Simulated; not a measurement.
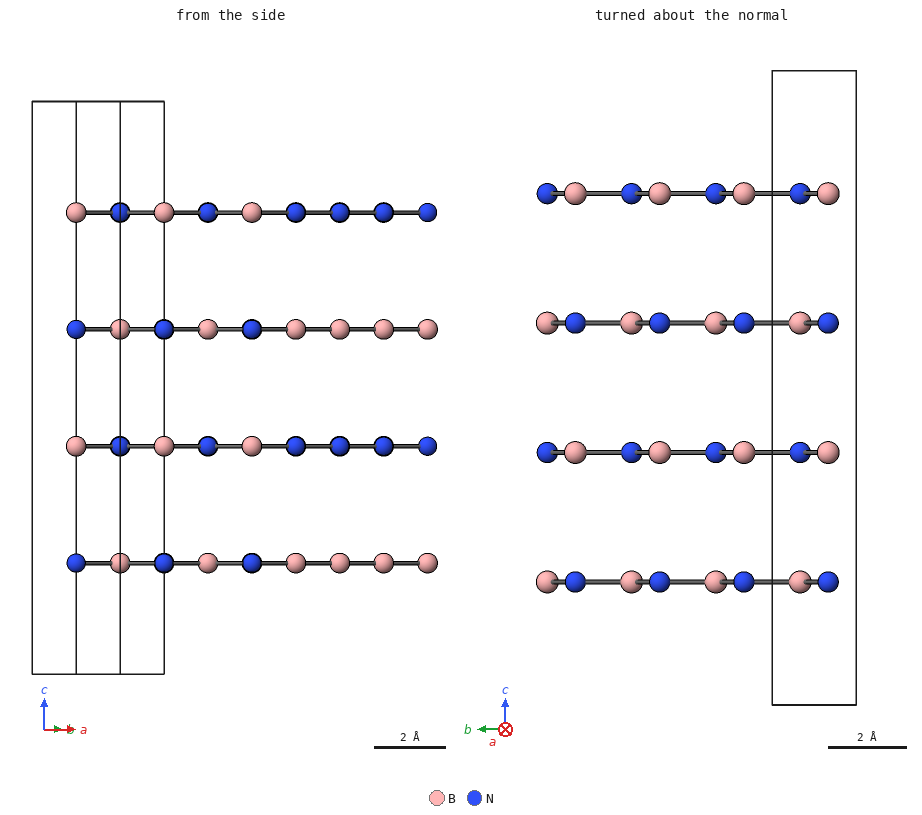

A ball-and-stick picture of a periodic slab, seen from the side and turned about the normal. The surface normal points up in side views; the box is the simulation cell. 3×4 cells are drawn in the plane, with atoms at the edges repeated.

The cell holds 4 B, 4 N.

Q: Which atoms form the outer planes?

A: The top face ends in B and N, the bottom face in B and N. The two faces are alike.

Q: Read the thickness off the scale bar.

A: About 10 Å from the lowest to the highest atom, with about 6 Å of vacuum to the next image.

Q: How are the atomic planes stacked?

A: Four planes: BN / BN / BN / BN.

It derives from a structure as deposited in the Crystallography Open Database. The crystal was then opened or pressed together across a cut. The program was used for an electronic-structure calculation on it.

The PBE+D3(BJ) single point behind this (8 atoms in its input) took 0.85 s of wall time on 2 threads of AMD EPYC 9R45 (Zen 5), with a peak memory of 0.41 GiB. The host was shared, so the time is rough. The program was a development build.
